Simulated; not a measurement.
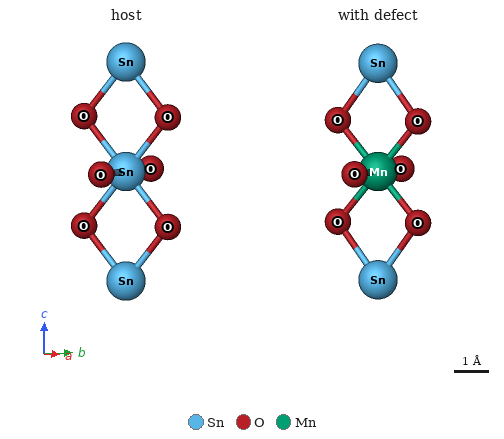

Left: perfect SnO2. Right: the same region with one point defect, after relaxing the atoms in a supercell of 48 sites. The picture is a ball-and-stick view of the atoms within 3.3 Å of one point, seen from a free direction.

Method: DFT PBE, scalar-relativistic, plane waves, PAW. Set-up: plane-wave cutoff 420 eV; k-point mesh 2 × 2 × 2; occupations gaussian; smearing width 0.01 eV; mesh shifted by (0.5, 0.5, 0.5); collinear spin. The cell is small and the k-mesh coarse, so the numbers are rough. The axes drawn are those of the host's conventional cell.

Which defect is it?

Answer. A tin atom is replaced by manganese.

The charge state of the cell is 0.

What does the relaxation do around it?

Answer. In the host the Sn atom has 6 O at 2.09 Å; the Mn atom ends with 6 O at 1.96 to 1.98 Å. Of the host's atoms, an oxygen atom moves furthest from its site, by 0.13 Å. The cell's net moment is 3.00 μB. Relaxing the atoms from the host's sites lowers the energy by 0.67 eV. At a tolerance of 0.02 Å the relaxed supercell has space group Fmmm.

Wall time of the runs with 48 atoms in the input, where recorded: PBE single point, 5.1 s on 4 threads of Intel Xeon 6975P-C (Granite Rapids); PBE relaxation, 7 min on 4 threads of Arm Neoverse N1. Each time covers all that its run computed. The machines were shared, and the program was a development build.
